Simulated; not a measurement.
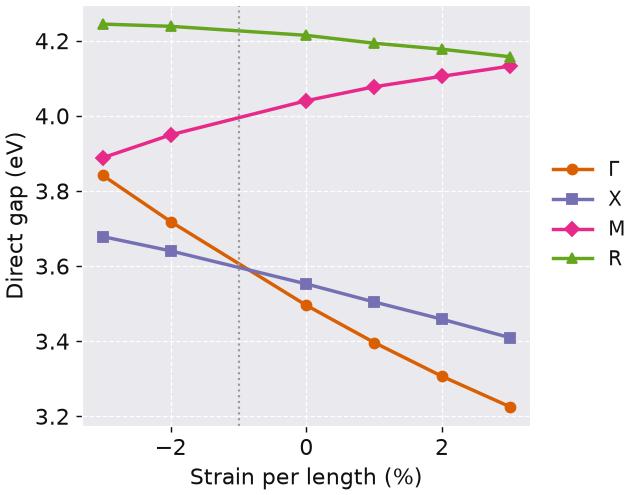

Direct gap at each named k point. The names follow the standardised cell of this lattice; in reduced coordinates of the cell that was run, X is (0, 0.5, 0), M is (0.5, 0.5, 0) and R is (0, 0.5, 0.5). One run is left out (dotted line).

System: TeO$_{2}$, space group P4_12_12, 12 atoms in the cell, relaxed with r2SCAN; unstrained, a = 4.844 Å, c = 7.704 Å (tetragonal axes). The cell is strained biaxially in the xy plane; the length along z and the atoms are relaxed again with r2SCAN. Points keep the names and reduced coordinates of the unstrained primitive cell. Computed with an electronic-structure code: PBE, built-in PAW set, no spin polarisation, no spin-orbit coupling, 6×6×4 k mesh, 420 eV cutoff, Fermi-Dirac smearing of 0.02 eV.

```
strain  Γ (eV)  X (eV)  M (eV)  R (eV)
  −3 %    3.84    3.68    3.89    4.25
  −2 %    3.72    3.64    3.95    4.24
   0 %    3.50    3.55    4.04    4.21
  +1 %    3.40    3.50    4.08    4.19
  +2 %    3.31    3.46    4.11    4.18
  +3 %    3.23    3.41    4.13    4.16
```

> What does the missing run, at −1 %, give?

Fits through the other points give 3.60 eV at Γ (a parabola), 3.59 eV at X (a straight line), 4.00 eV at M (a parabola) and 4.22 eV at R (a straight line). The run itself gives 3.61, 3.60, 4.00 and 4.23 eV, within 0.01 eV of the estimates.

> How fast do these gaps move with strain?

Straight lines through the points have slopes of −103 at Γ, −45 at X, +40 at M and −15 at R (meV for each 1 % of strain).

The smallest gap over all k points computed is 3.07, 3.06, 3.06, 3.04, 3.01, 2.98 and 2.92 eV in turn; it lies up to 0.61 eV under the lowest value plotted. Spin-orbit coupling is left out, which matters for Te. LDA, GGA and most meta-GGA functionals understate gaps. The cell comes from a database of computed structures, and whether it is the stable form of this composition wasn't checked.

Cost: 7 timed runs behind this (PBE single point; inputs of 12 atoms) needed 2 to 14 s of wall time each (median 3.1 s), on one NVIDIA H100 GPU, with 2 threads of AMD EPYC 7R13 (Zen 3). The hosts were shared, so the times are rough. The program was a development build.
